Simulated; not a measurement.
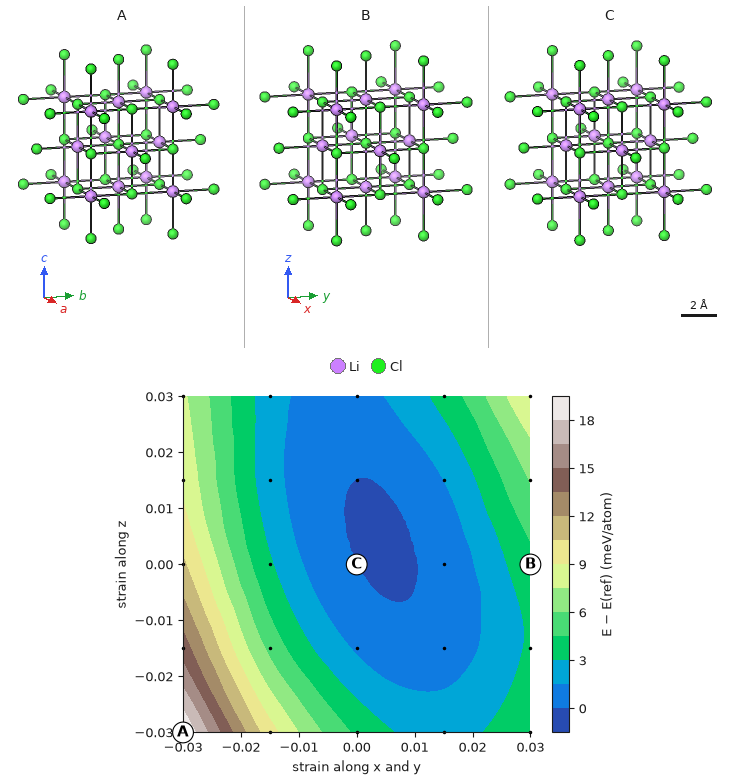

A scan of crystalline LiCl (Fm-3m): the cell is strained equally along x and y and separately along z, with the atoms kept at their fractional coordinates. x, y and z are the Cartesian axes of the input. The map is interpolated between the computed points (dots). The lettered frames are marked on it. A ball-and-stick model of the conventional cell (4 times the calculation's cell), seen slightly off an axis. Lengths and directions refer to the drawn axes.

Method: DFT PBE, scalar-relativistic, plane waves, PAW. Settings: plane-wave cutoff 420 eV; k-point mesh 8 × 8 × 8; occupations gaussian; smearing width 0.05 eV; no spin polarisation. Energies (free energies at the smearing named) are counted from the cell as listed in its source, which wasn't relaxed.

**Where is the lowest point of the map, and what else does it tell?**

In pairs of (strain along x and y; strain along z): the lowest computed points lie at (0.000, 0.000), (0.000, 0.015) (0.0 meV/atom), the highest at (−0.030, −0.030) (19.4 meV/atom). The valley is tilted: raising the in-plane strain is made harder by raising the strain along z. Over the ranges scanned the energy rises more along the first axis, the in-plane strain. The pressure runs from −2.1 GPa at (0.030, 0.030) to 4.1 GPa at (−0.030, −0.030). The frames lie at A (−0.030, −0.030): 19.4 meV/atom, B (0.030, 0.000): 4.0 meV/atom, C (0.000, 0.000): 0.0 meV/atom.

Run times: 25 of the runs behind this (PBE single point; inputs of 2 atoms) took 0.85 to 2.5 s of wall time each (median 1.4 s), on one thread of Arm Neoverse V2 (where recorded). Launch command of the longest: `dft run input.yaml --threads 1 --pin off --max-ram 1228MiB --backend cpu --events-out ev --progress --plain --runs-dir out`. Some hosts were shared, so the times are rough. The program was a development build.
